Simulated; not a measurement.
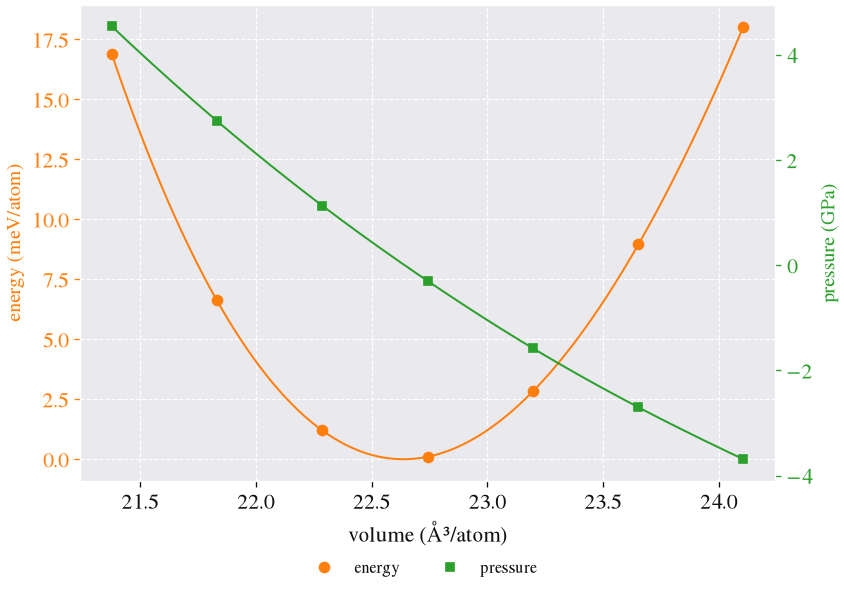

Caption: Energy and pressure against volume for GaAs, space group P6_3mc (No. 186).

A third-order Birch–Murnaghan fit gives V0 = 22.64 Å³/atom, B0 = 68.8 GPa and B′ = 5.0. The energy is 16.88 meV/atom at volume 21.38 Å³/atom and 18.02 meV/atom at 24.11 Å³/atom; the lowest computed point is at volume 22.74 Å³/atom (0.09 meV/atom). The pressure falls from 4.54 GPa at volume 21.38 Å³/atom to −3.69 GPa at 24.11 Å³/atom, and changes sign near 22.65 Å³/atom.

Calculation: all-electron LAPW DFT, no spin polarisation; energies at scaled volumes of the given cell, shape and fractions fixed, counted from the fit's minimum, third-order Birch-Murnaghan fit. Level: PBEsol.

- k mesh: 8×8×4
- occupations: Fermi–Dirac
- smearing width: 0.05 eV
- potentials: all electron LAPW, scalar relativistic
- program settings: basis error eV/atom 0.002

Cell as given: a = 3.994 Å, b = 3.994 Å, c = 6.586 Å, α = 90.00°, β = 90.00°, γ = 120.00°; 4 atoms.

Note: the atomic fractions, and in a volume scan the shape, are frozen while scaling, which makes layered, chain and framework solids too stiff.

Timing: the PBEsol equation of state behind this (4 atoms in its input) took 5.1 min of wall time on 2 threads of Arm Neoverse V1. The host was shared with other jobs. The program was a development build.
